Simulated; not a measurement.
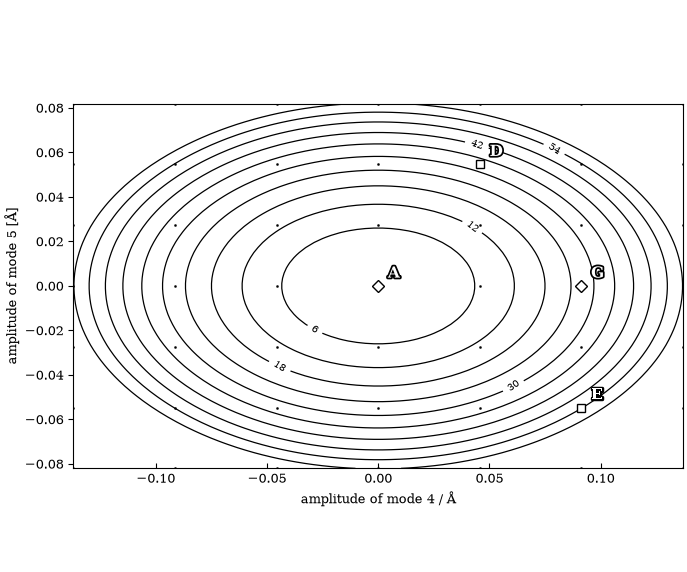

TiAl₃ (I4/mmm, No. 139; 4 atoms in the cell). The energy is mapped over two normal modes frozen in (zone-centre modes of the 4-atom cell of this scan). Coordinates scanned: (1) amplitude of mode 4 (204 cm⁻¹), largest displacement; (2) amplitude of mode 5 (228 cm⁻¹), largest displacement. Nothing is relaxed (the cell and all other modes fixed). The scan uses a 7 × 7 grid; 16 points were computed and 33 follow by symmetry. Points are written as (first, second). All energies are given in meV per cell relative to the lowest grid point. All numbers below come from an electronic-structure code, DFT PBEsol, scalar-relativistic, plane waves, PAW. Settings: cutoff 520 eV, k-mesh 14×14×14, gaussian smearing 0.15 eV, no spin polarisation.

The picture shows contour lines labelled in meV (none above 60), dots at the grid points, lettered points. Between grid points the surface is interpolated.

Question: Rank the lettered points by energy, lowest first.

Answer: A (0 meV), G (27 meV), D (33 meV), E (54 meV).

Question: What kind of point is each of A, D, E, G: minimum, saddle, maximum or slope?

Answer: A: minimum; D: on a slope; E: on a slope; G: on a slope. (In these two coordinates alone; a stationary point may lie a little off the grid point.)

PAW datasets: the set soft_1.

The run behind this (4 atoms in its input) needed 17 min on 2 threads of Arm Neoverse N1. Command: `dft run input.yaml --threads 2 --pin off --max-ram 4096MiB --backend cpu --events-out ev --progress --plain --runs-dir out`. The host was shared, and the program was a development build.
